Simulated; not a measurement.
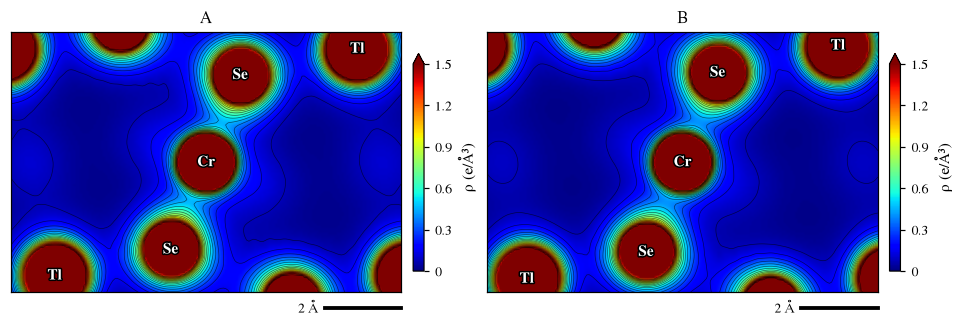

TlCrSe$_{2}$. The valence pseudo-density of two cells that differ in size, on the (101̄) plane of each (indices in the axes of the calculation cell), at one length scale and on one colour scale: B has 25.7 Å³ an atom and A 23.7.

Theory: DFT PBEsol, scalar-relativistic, plane waves, PAW.

The density is the valence pseudo-density of a PAW calculation; it isn't the true density close to the nuclei.

What changes from the larger cell to the smaller?

Answer. From the larger cell to the smaller, the shortest Tl–Se contact goes from 3.19 to 3.10 Å, and the density at its midpoint from 0.16 to 0.18 e/Å³; Cr–Se goes from 2.51 to 2.44 Å, and the density at its midpoint from 0.44 to 0.49 e/Å³; the pressure goes from −3.4 to 1.2 GPa; the largest moment (Cr) goes from 2.6 to 2.5 μB.

Of two timed runs behind this (PBEsol single point; inputs of 4 atoms), the shorter took 2.3 min of wall time and the longer 2.4 min, on one thread of Arm Neoverse V2. The hosts were shared with other jobs. The program was a development build.
